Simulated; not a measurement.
The coordinates of a crystal:

```
Ni Ge
1.0
     3.53033    0.00000    0.00000
     0.00000    3.53033    0.00000
     0.00000    0.00000    3.53033
Ni Ge
3 1
Cartesian
  1.7652 0.0000 1.7652
  0.0000 1.7652 1.7652
  1.7652 1.7652 0.0000
  0.0000 0.0000 0.0000
```

### Characterise the structure given above.

The material is Ni$_{3}$Ge. Space group Pm-3m (No. 221), lattice primitive cubic. In terms of structure types, this is Cu₃Au (L1₂) type. Atoms per cell: 4 (3 Ni, 1 Ge). About every Ni there are eight Ni and four Ge in a cuboctahedral arrangement (2.50 Å to Ni, 2.50 Å to Ge). The Ge atoms are each bonded to twelve Ni in a cuboctahedral arrangement at 2.50 Å. The bonds build a three-dimensional framework.

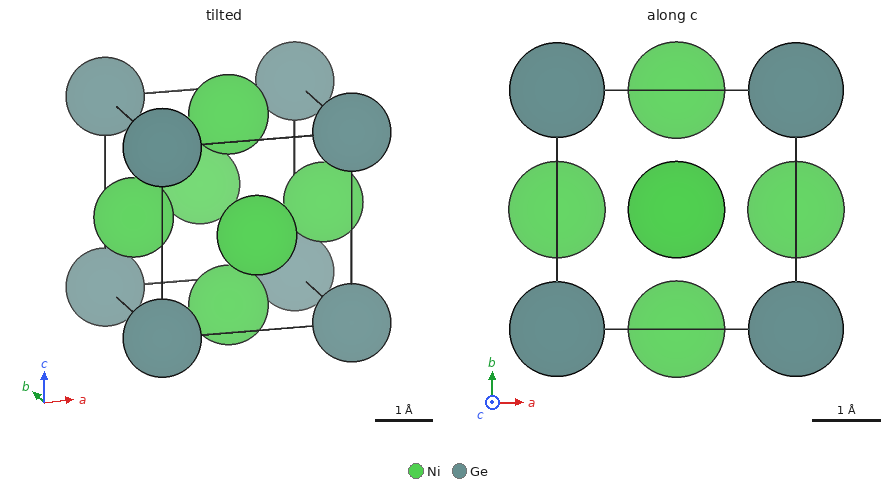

A spheres-only rendering, viewed slightly off an axis and along the c axis. The lines enclose the conventional unit cell; boundary atoms appear with their images. Colours: nickel green, germanium teal.

Its origin is a structure listed in the Materials Project. Earlier steps of the study may have refined or changed the cell and positions. It was set up as input for a calculation with the program.

The PBE single point behind this (4 atoms in its input) lasted 0.03 s of wall time on one thread of Intel Xeon Platinum 8259CL (Skylake/Cascade Lake). Launch command: `dft run input.yaml --threads 1 --pin off --max-ram 2560MiB --backend cpu --events-out ev --progress --plain --runs-dir out`. The host was shared, and the program was a development build.
